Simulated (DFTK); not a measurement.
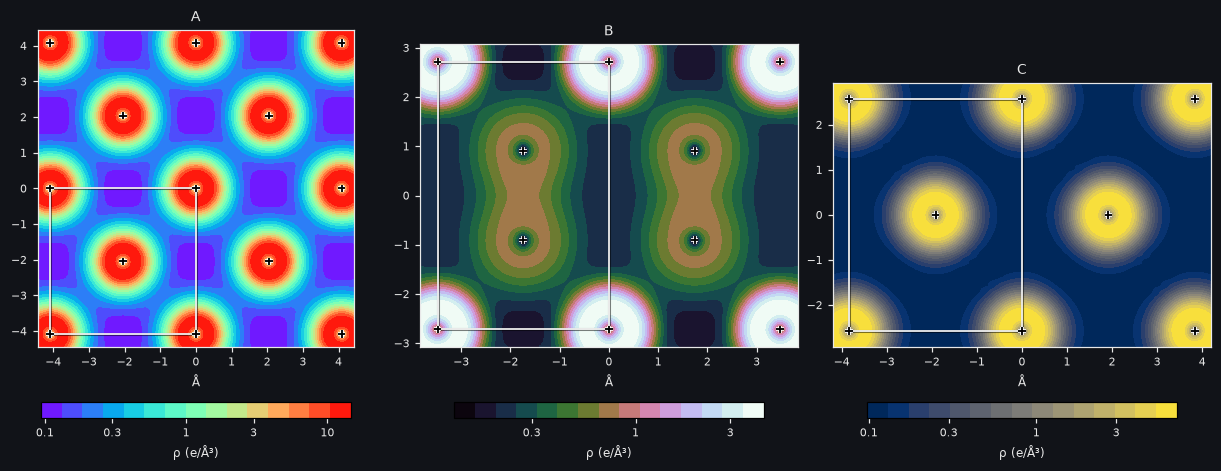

The valence electron density of 3 systems, each on a plane through atoms (crosses mark nuclei in the plane).

Computed with DFTK 0.8.2, Kohn-Sham DFT of a periodic cell, PBE, dojo.nc.sr.PBE.v0_4_1.standard.upf.

System 1: HfB$_{2}$, the (110) plane of the conventional cell. Space group P6/mmm.

```
Hf B
1.0
     3.14000    0.00000    0.00000
    -1.57000    2.71932    0.00000
     0.00000    0.00000    3.48000
Hf B
1 2
Direct
  0.00000 0.00000 0.00000
  0.66667 0.33333 0.50000
  0.33333 0.66667 0.50000
```

System 2: Ag, the (100) plane of the conventional cell. Space group Fm-3m; computed pressure about 4 GPa in this cell.

```yaml
crystal:
  lattice:
    - [4.08550, 0.00000, 0.00000]
    - [0.00000, 4.08550, 0.00000]
    - [0.00000, 0.00000, 4.08550]
  atoms:
    - { symbol: Ag, position: [0.00000, 0.00000, 0.00000] }
    - { symbol: Ag, position: [0.50000, 0.50000, 0.00000] }
    - { symbol: Ag, position: [0.50000, 0.00000, 0.50000] }
    - { symbol: Ag, position: [0.00000, 0.50000, 0.50000] }
```

System 3: Sc, the (011̄) plane of the conventional cell. Space group I4/mmm; a cell that goes back to a database of computed crystals (as listed there, or changed since), not necessarily the ambient phase.

```yaml
crystal:
  lattice:
    - [3.83441, 0.00000, 0.00000]
    - [0.00000, 3.83441, 0.00000]
    - [0.00000, 0.00000, 3.43521]
  atoms:
    - { symbol: Sc, position: [0.00000, 0.00000, 0.00000] }
    - { symbol: Sc, position: [0.50000, 0.50000, 0.50000] }
```

Match each panel to its system.

Answer. Panel A is system 2, Ag: the plane holds Ag. Ag–Ag (2.89 Å): ρ at the midpoint is about 0.22 e/Å³. Panel B is system 1, HfB$_{2}$: the plane holds Hf and B. B–B (1.81 Å): the density is about 0.74 e/Å³ at the midpoint. Panel C is system 3, Sc: the plane holds Sc. Sc–Sc (3.21 Å): ρ is about 0.1 e/Å³ halfway.

Timing: 3 timed runs behind this (PBE single point) took 65 s to 2.1 min of wall time each, on one thread of various AMD EPYC and Intel Xeon processors. Launch command: `julia --threads=1 run.jl`. The hosts were shared with other jobs.
